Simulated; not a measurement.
# AgI: maximally localised Wannier functions, part 3 of 3

Aim: build maximally localised Wannier functions for AgI from several sets of trial orbitals, and check spreads and centres, and how well the models interpolate the bands. Plan: PBE, anion s p, 4×4×4; PBE, anion s p, 6×6×6; PBE, anion p, 4×4×4; PBE, metal d and anion p, 4×4×4; PBE, metal d, 4×4×4; r2SCAN, anion s p, 4×4×4; r2SCAN, metal d, 4×4×4; HSE06, anion s p, 4×4×4; HSE06, metal d, 4×4×4 (level, trial orbitals, Wannier mesh).

Plane waves, PAW; no spin-orbit coupling unless a run is so named. Earlier steps stand in the parts before.

### Step 6. PBE, metal d, 4×4×4

The COD entry's cell or inner coordinates are ideal or old and differ from later refinements, so a difference from it is no clean test against experiment.

Input file input.yaml:

```yaml
crystal:
  lattice:
    - [0.0, 3.2886328091, 3.2886328091]
    - [3.2886328091, 0.0, 3.2886328091]
    - [3.2886328091, 3.2886328091, 0.0]
  atoms:
    - { symbol: Ag, position: [0.0, 0.0, 0.0] }
    - { symbol: I, position: [0.25, 0.25, 0.25] }
kpoints:
  mp_grid: { grid: [6, 6, 6] }
  band_path:
    path:
      - [[0.0, 0.0, 0.0], [-0.5, -0.5, -4.958045319059e-34], [-0.375, -0.375, 0.25]]
      - [[-0.375, 1.927793027543e-17, 0.375], [0.0, 0.0, 0.0], [-1.280265731727e-17, -1.280265731727e-17, 0.5], [-0.5, -0.25, 0.25], [-0.5, -0.5, -4.958045319059e-34]]
    npoints: 10
hamiltonian:
  xc: pbe
scf:
  occupations: { method: fixed }
  n_extra_bands: 6
output:
  forces: false
  stress: false
  eigenvalues: true
  wannier:
    kmesh: [4, 4, 4]
    projections: [{ species: Ag, l: d, shell: 4 }]
    minimise: true
    write_hr: true
    conv_tol: 1.0e-08
    max_iter: 3000
  write_density: true
  write_potential: true
  elf: true
  volumetric_format: npy
```

Command:

```sh
dft run input.yaml --threads 4 --pin off --max-ram 3686MiB --backend cpu --events-out ev --progress --plain --runs-dir out
```

Output (excerpt; [...] marks lines left out):

```text
Warning: RAYON_NUM_THREADS=4 ignored (pool sized by the plan → 4); use --threads N
scf.n_extra_bands = 6 over 18 filled bands (N_el = 36.0): the run solves 24 bands
[...]
Pseudopotentials: kind: paw
Pseudopotential: Ag, paw, valence charge 19, recommended cutoff 420 eV (normal), Ag.paw
Pseudopotential: I, paw, valence charge 17, recommended cutoff 420 eV (normal), I.paw
Functional definition: PBE
[...]
Crystal: 2 atoms, lattice volume = 71.134 Å³
[...]
SCF converged after 6 iterations
Free energy (F): -15104.003118 eV
[...]
E sigma→0 (E₀):  -15104.003118 eV
Fermi energy:    6.255700 eV
[...]
--- Band table (eV; the first three rows and the last of 16) ---
[... band rows left out ...]
[...]
Wannier search: line search 1 of at most 3000: gauge-dependent spread (as the search counts it) 0.2544923 Å², largest recent change 7.8e-3 Å² and fall left 2.4e-6 Å² against conv_tol 1.0e-8 Å², 0 stops escaped
```

It took 2.7 s on 4 threads of Arm Neoverse V1, shared host; peak memory 0.36 GiB.

wannier.win, as written (k points left out):

```
! dft wannier90 interface
! projections by site (counted from 0) and shell: 0 4D
! states of the run's bands (counted from 1): combinations of 11-18
! their least projectability: 0.8878
num_bands = 5
num_wann  = 5
num_iter  = 2000
conv_tol = 1e-8
conv_window = 5
guiding_centres = true
write_hr = true

begin unit_cell_cart
Ang
  0.0  3.2886328091  3.2886328091
  3.2886328091  0.0  3.2886328091
  3.2886328091  3.2886328091  0.0
end unit_cell_cart

begin atoms_frac
Ag  0.0  0.0  0.0
I  0.25  0.25  0.25
end atoms_frac

mp_grid = 4 4 4
```

wannier.win names the bands that the functions span: combinations of 11-18 (counted from 1; 18 are filled). Combinations are drawn from entangled bands, so such a model needn't follow any one band.

The head of wannier.spreads.toml:

```toml
omega_i_ang2 = 7.460260024497188
omega_d_ang2 = 0.037029207340561685
omega_od_ang2 = 0.1607795490579772
omega_total_ang2 = 7.658068780895727
least_projectability = 0.8878221829590947
b_vectors_match_mmn = true
n_iter = 24
converged = true
rejected_fitted_steps = 1
```

The functions (centres in Å, on-site energies from the top of the filled bands):

| n | x | y | z | spread (Å²) | on-site (eV) | nearest atoms | distance (Å) |
| --- | --- | --- | --- | --- | --- | --- | --- |
| 1 | 0.000 | 0.000 | 0.000 | 1.280 | -2.969 | Ag1 | 0.00 |
| 2 | 0.093 | 0.047 | 0.047 | 1.699 | -3.270 | Ag1 | 0.11 |
| 3 | -0.047 | 0.047 | -0.093 | 1.699 | -3.270 | Ag1 | 0.11 |
| 4 | 0.000 | 0.000 | 0.000 | 1.280 | -2.969 | Ag1 | 0.00 |
| 5 | -0.047 | -0.093 | 0.047 | 1.699 | -3.270 | Ag1 | 0.11 |

The largest hoppings ⟨m, 0|H|n, R⟩, one of each Hermitian pair (moduli):

| m | n | R | distance (Å) | |t| (eV) |
| --- | --- | --- | --- | --- |
| 2 | 2 | 1 0 0 | 4.65 | 0.152 |
| 5 | 5 | 1 0 -1 | 4.65 | 0.152 |
| 3 | 3 | 1 -1 0 | 4.65 | 0.152 |
| 2 | 5 | 0 0 1 | 4.45 | 0.143 |
| 2 | 3 | 0 1 0 | 4.45 | 0.143 |
| 5 | 3 | 0 1 -1 | 4.45 | 0.143 |
| 3 | 3 | 0 1 0 | 4.65 | 0.087 |
| 3 | 3 | 0 1 -1 | 4.65 | 0.087 |

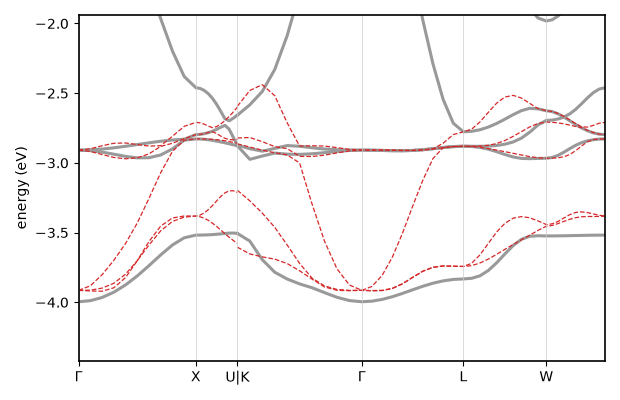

Computed bands near the gap (grey) and the bands interpolated from the model (red, dashed), from the top of the filled bands. Only the window of the computed bands is shown.

Along the path each interpolated band stays within 0.17, 0.33, 0.43, 0.08, 0.19 eV of the nearest computed level, from the lowest band up.

### Step 7. r2SCAN, anion s p, 4×4×4

input.yaml, as its differences from that of step 6:

```diff
@@ -16,3 +16,3 @@
 hamiltonian:
-  xc: pbe
+  xc: r2scan
 scf:
@@ -26,3 +26,3 @@
     kmesh: [4, 4, 4]
-    projections: [{ species: Ag, l: d, shell: 4 }]
+    projections: [{ species: I, l: s, shell: 5 }, { species: I, l: p, shell: 5 }]
     minimise: true
@@ -31,5 +31 @@
     max_iter: 3000
-  write_density: true
-  write_potential: true
-  elf: true
-  volumetric_format: npy
```

Command:

```sh
dft run input.yaml --threads 4 --pin off --max-ram 3686MiB --backend cpu --events-out ev --progress --plain --runs-dir out
```

Output (excerpt; [...] marks lines left out):

```text
Warning: RAYON_NUM_THREADS=4 ignored (pool sized by the plan → 4); use --threads N
scf.n_extra_bands = 6 over 18 filled bands (N_el = 36.0): the run solves 24 bands
[...]
[... 1 set-up line as earlier in the session ...]
Pseudopotential: Ag, paw, valence charge 19, recommended cutoff 500 eV (meta_gga), Ag.paw
Pseudopotential: I, paw, valence charge 17, recommended cutoff 500 eV (meta_gga), I.paw
Functional definition: r2SCAN
[...]
Crystal: 2 atoms, lattice volume = 71.134 Å³
[...]
SCF converged after 6 iterations
Free energy (F): -15132.583341 eV
[...]
E sigma→0 (E₀):  -15132.583341 eV
Fermi energy:    5.969154 eV
[...]
--- Band table (eV; the first three rows and the last of 16) ---
[... band rows left out ...]
[...]
Wannier search: line search 1 of at most 3000: gauge-dependent spread (as the search counts it) 2.4260375 Å², largest recent change 1.6e-2 Å² and fall left 7.1e-5 Å² against conv_tol 1.0e-8 Å², 0 stops escaped
```

It took 4.8 s on 4 threads of Arm Neoverse V1, shared host; peak memory 0.51 GiB.

wannier.win names the bands that the functions span: 10, combinations of 11-18 (counted from 1; 18 are filled). Combinations are drawn from entangled bands, so such a model needn't follow any one band.

The head of wannier.spreads.toml:

```toml
omega_i_ang2 = 10.776180734580386
omega_d_ang2 = 0.018157529583968532
omega_od_ang2 = 0.7510190811117577
omega_total_ang2 = 11.545357345276113
least_projectability = 0.8322429115004322
b_vectors_match_mmn = true
n_iter = 20
converged = true
rejected_fitted_steps = 1
```

The functions (centres in Å, on-site energies from the top of the filled bands):

| n | x | y | z | spread (Å²) | on-site (eV) | nearest atoms | distance (Å) |
| --- | --- | --- | --- | --- | --- | --- | --- |
| 1 | 1.223 | 2.066 | 2.066 | 2.886 | -4.722 | I2 | 0.73 |
| 2 | 2.066 | 2.066 | 1.223 | 2.886 | -4.722 | I2 | 0.73 |
| 3 | 1.223 | 1.223 | 1.223 | 2.886 | -4.722 | I2 | 0.73 |
| 4 | 2.066 | 1.223 | 2.066 | 2.886 | -4.722 | I2 | 0.73 |

Along the path each interpolated band stays within 0.01, 0.74, 0.58, 0.24 eV of the nearest computed level, from the lowest band up.

### Step 8. r2SCAN, metal d, 4×4×4

input.yaml, as its differences from that of step 7:

```diff
@@ -26,3 +26,3 @@
     kmesh: [4, 4, 4]
-    projections: [{ species: I, l: s, shell: 5 }, { species: I, l: p, shell: 5 }]
+    projections: [{ species: Ag, l: d, shell: 4 }]
     minimise: true
```

Command:

```sh
dft run input.yaml --threads 4 --pin off --max-ram 3686MiB --backend cpu --events-out ev --progress --plain --runs-dir out
```

Output (excerpt; [...] marks lines left out):

```text
Warning: RAYON_NUM_THREADS=4 ignored (pool sized by the plan → 4); use --threads N
scf.n_extra_bands = 6 over 18 filled bands (N_el = 36.0): the run solves 24 bands
[...]
[... 4 set-up lines as earlier in the session ...]
[...]
Crystal: 2 atoms, lattice volume = 71.134 Å³
[...]
SCF converged after 6 iterations
Free energy (F): -15132.583341 eV
[...]
E sigma→0 (E₀):  -15132.583341 eV
Fermi energy:    5.969154 eV
[...]
--- Band table (eV; the first three rows and the last of 16) ---
[... band rows left out ...]
[...]
Wannier search: line search 1 of at most 3000: gauge-dependent spread (as the search counts it) 0.2460268 Å², largest recent change 8.1e-3 Å² and fall left 2.0e-6 Å² against conv_tol 1.0e-8 Å², 0 stops escaped
```

Wall time 4.8 s (4 threads of Arm Neoverse V1, shared host); peak memory 0.51 GiB.

wannier.win names the bands that the functions span: combinations of 11-18 (counted from 1; 18 are filled). Combinations are drawn from entangled bands, so such a model needn't follow any one band.

The head of wannier.spreads.toml:

```toml
omega_i_ang2 = 7.423217790394887
omega_d_ang2 = 0.03517733708231781
omega_od_ang2 = 0.15419952783466917
omega_total_ang2 = 7.612594655311874
least_projectability = 0.8871596178683459
b_vectors_match_mmn = true
n_iter = 24
converged = true
rejected_fitted_steps = 1
```

The functions (centres in Å, on-site energies from the top of the filled bands):

| n | x | y | z | spread (Å²) | on-site (eV) | nearest atoms | distance (Å) |
| --- | --- | --- | --- | --- | --- | --- | --- |
| 1 | 0.000 | 0.000 | 0.000 | 1.226 | -3.025 | Ag1 | 0.00 |
| 2 | 0.091 | 0.046 | 0.046 | 1.720 | -3.341 | Ag1 | 0.11 |
| 3 | -0.046 | 0.046 | -0.091 | 1.720 | -3.341 | Ag1 | 0.11 |
| 4 | 0.000 | 0.000 | 0.000 | 1.226 | -3.025 | Ag1 | 0.00 |
| 5 | -0.046 | -0.091 | 0.046 | 1.720 | -3.341 | Ag1 | 0.11 |

Along the path each interpolated band stays within 0.18, 0.34, 0.45, 0.08, 0.24 eV of the nearest computed level, from the lowest band up.

### Step 9. HSE06, anion s p, 4×4×4

Input file input.yaml:

```yaml
crystal:
  lattice:
    - [0.0, 3.2886328091, 3.2886328091]
    - [3.2886328091, 0.0, 3.2886328091]
    - [3.2886328091, 3.2886328091, 0.0]
  atoms:
    - { symbol: Ag, position: [0.0, 0.0, 0.0] }
    - { symbol: I, position: [0.25, 0.25, 0.25] }
kpoints:
  mp_grid: { grid: [4, 4, 4] }
  band_path:
    path:
      - [0.0, 0.0, 0.0]
      - [-0.5, -0.5, 0.0]
      - [-0.375, -0.375, 0.25]
      - [-0.375, 0.0, 0.375]
      - [0.0, 0.0, 0.5]
      - [-0.5, -0.25, 0.25]
    npoints: 1
hamiltonian:
  xc: hse06
scf:
  occupations: { method: fixed }
  n_extra_bands: 6
output:
  forces: false
  stress: false
  eigenvalues: true
  wannier:
    kmesh: [4, 4, 4]
    projections: [{ species: I, l: s, shell: 5 }, { species: I, l: p, shell: 5 }]
    minimise: true
    write_hr: true
    conv_tol: 1.0e-08
    max_iter: 3000
```

Command:

```sh
dft run input.yaml --threads 4 --pin off --max-ram 3686MiB --backend cpu --events-out ev --progress --plain --runs-dir out
```

Output (excerpt; [...] marks lines left out):

```text
Warning: RAYON_NUM_THREADS=4 ignored (pool sized by the plan → 4); use --threads N
scf.n_extra_bands = 6 over 18 filled bands (N_el = 36.0): the run solves 24 bands
[...]
[... 3 set-up lines as earlier in the session ...]
Functional definition: HSE06
[...]
Free energy (F): -15112.152839 eV
Frozen-core exchange: fock
[...]
E sigma→0 (E₀):  -15112.152839 eV
Fermi energy:    5.514727 eV
[...]
--- Band table (eV; the first three rows and the last of 8) ---
[... band rows left out ...]
[...]
Wannier search: line search 1 of at most 3000: gauge-dependent spread (as the search counts it) 2.2934237 Å², largest recent change 1.6e-2 Å² and fall left 2.6e-5 Å² against conv_tol 1.0e-8 Å², 0 stops escaped
```

Run time: 32 s. Hardware: 4 threads of Arm Neoverse V1, shared host; peak memory 1 GiB.

wannier.win names the bands that the functions span: 10, combinations of 11-18 (counted from 1; 18 are filled). Combinations are drawn from entangled bands, so such a model needn't follow any one band.

The head of wannier.spreads.toml:

```toml
omega_i_ang2 = 9.405779735155598
omega_d_ang2 = 0.010503610823517227
omega_od_ang2 = 0.5219208701499647
omega_total_ang2 = 9.93820421612908
least_projectability = 0.8454219196414969
b_vectors_match_mmn = true
n_iter = 19
converged = true
rejected_fitted_steps = 1
```

The functions (centres in Å, on-site energies from the top of the filled bands):

| n | x | y | z | spread (Å²) | on-site (eV) | nearest atoms | distance (Å) |
| --- | --- | --- | --- | --- | --- | --- | --- |
| 1 | 1.219 | 2.070 | 2.070 | 2.485 | -4.678 | I2 | 0.74 |
| 2 | 2.070 | 2.070 | 1.219 | 2.485 | -4.678 | I2 | 0.74 |
| 3 | 1.219 | 1.219 | 1.219 | 2.485 | -4.678 | I2 | 0.74 |
| 4 | 2.070 | 1.219 | 2.070 | 2.485 | -4.678 | I2 | 0.74 |

### Step 10. HSE06, metal d, 4×4×4

input.yaml, as its differences from that of step 9:

```diff
@@ -30,3 +30,3 @@
     kmesh: [4, 4, 4]
-    projections: [{ species: I, l: s, shell: 5 }, { species: I, l: p, shell: 5 }]
+    projections: [{ species: Ag, l: d, shell: 4 }]
     minimise: true
```

Command:

```sh
dft run input.yaml --threads 4 --pin off --max-ram 3686MiB --backend cpu --events-out ev --progress --plain --runs-dir out
```

Output (excerpt; [...] marks lines left out):

```text
Warning: RAYON_NUM_THREADS=4 ignored (pool sized by the plan → 4); use --threads N
scf.n_extra_bands = 6 over 18 filled bands (N_el = 36.0): the run solves 24 bands
[...]
[... 4 set-up lines as earlier in the session ...]
[...]
Free energy (F): -15112.152839 eV
Frozen-core exchange: fock
[...]
E sigma→0 (E₀):  -15112.152839 eV
Fermi energy:    5.514727 eV
[...]
--- Band table (eV; the first three rows and the last of 8) ---
[... band rows left out ...]
[...]
Wannier search: line search 1 of at most 3000: gauge-dependent spread (as the search counts it) 0.2821577 Å², largest recent change 3.3e-3 Å² and fall left 1.4e-6 Å² against conv_tol 1.0e-8 Å², 0 stops escaped
```

It took 32 s on 4 threads of Arm Neoverse V1, shared host; peak memory 1 GiB.

wannier.win names the bands that the functions span: combinations of 11-18 (counted from 1; 18 are filled). Combinations are drawn from entangled bands, so such a model needn't follow any one band.

The head of wannier.spreads.toml:

```toml
omega_i_ang2 = 6.669460210994373
omega_d_ang2 = 0.029944110639513577
omega_od_ang2 = 0.15614330630341133
omega_total_ang2 = 6.855547627937298
least_projectability = 0.8805953713069826
b_vectors_match_mmn = true
n_iter = 23
converged = true
rejected_fitted_steps = 0
```

The functions (centres in Å, on-site energies from the top of the filled bands):

| n | x | y | z | spread (Å²) | on-site (eV) | nearest atoms | distance (Å) |
| --- | --- | --- | --- | --- | --- | --- | --- |
| 1 | 0.000 | 0.000 | 0.000 | 0.977 | -3.721 | Ag1 | 0.00 |
| 2 | 0.135 | 0.069 | 0.069 | 1.634 | -4.057 | Ag1 | 0.17 |
| 3 | -0.069 | 0.069 | -0.135 | 1.634 | -4.057 | Ag1 | 0.17 |
| 4 | 0.000 | 0.000 | 0.000 | 0.977 | -3.721 | Ag1 | 0.00 |
| 5 | -0.069 | -0.135 | 0.069 | 1.634 | -4.057 | Ag1 | 0.17 |

### Step 11. All runs side by side

| run | functions | total spread (Å²) | invariant part (Å²) | mean spread (Å²) | largest miss of a band (eV) | time |
| --- | --- | --- | --- | --- | --- | --- |
| PBE, anion s p, 4×4×4 | 4 | 11.730 | 10.946 | 2.933 | 0.74 | 2.6 s |
| PBE, anion s p, 6×6×6 | 4 | 14.353 | 13.689 | 3.588 | 0.66 | 3.1 s |
| PBE, anion p, 4×4×4 | 3 | 12.022 | 11.654 | 4.007 | 0.66 | 2.7 s |
| PBE, metal d and anion p, 4×4×4 | 8 | 10.776 | 10.379 | 1.347 | 0.12 | 2.8 s |
| PBE, metal d, 4×4×4 | 5 | 7.658 | 7.460 | 1.532 | 0.43 | 2.7 s |
| r2SCAN, anion s p, 4×4×4 | 4 | 11.545 | 10.776 | 2.886 | 0.74 | 4.8 s |
| r2SCAN, metal d, 4×4×4 | 5 | 7.613 | 7.423 | 1.523 | 0.45 | 4.8 s |
| HSE06, anion s p, 4×4×4 | 4 | 9.938 | 9.406 | 2.485 | not checked | 32 s |
| HSE06, metal d, 4×4×4 | 5 | 6.856 | 6.669 | 1.371 | not checked | 32 s |

### Step 12. Summary of results

What follows sums up all 3 parts.

| quantity | value |
| --- | --- |
| total spread, PBE, anion s p, 4×4×4 | 11.73 Å² over 4 functions |
| total spread, PBE, anion s p, 6×6×6 | 14.35 Å² over 4 functions |
| total spread, PBE, anion p, 4×4×4 | 12.02 Å² over 3 functions |
| total spread, PBE, metal d and anion p, 4×4×4 | 10.78 Å² over 8 functions |
| total spread, PBE, metal d, 4×4×4 | 7.66 Å² over 5 functions |
| total spread, r2SCAN, anion s p, 4×4×4 | 11.55 Å² over 4 functions |
| total spread, r2SCAN, metal d, 4×4×4 | 7.61 Å² over 5 functions |
| total spread, HSE06, anion s p, 4×4×4 | 9.94 Å² over 4 functions |
| total spread, HSE06, metal d, 4×4×4 | 6.86 Å² over 5 functions |
| centres of the first set | 0.73 Å from the nearest atom |

In words: With PBE, anion s p, 4×4×4 the 4 functions move off the atoms, with a mean spread of 2.93 Å²; 93 % of the total is gauge invariant. The total spread goes from 11.73 Å² on 4×4×4 to 14.35 Å² on 6×6×6: finite differences in k understate it on coarse meshes, while the largest miss of a band goes from 0.74 to 0.66 eV. On one set and mesh the functional gives 11.73 (PBE), 11.55 (r2SCAN), 9.94 (HSE06) Å².
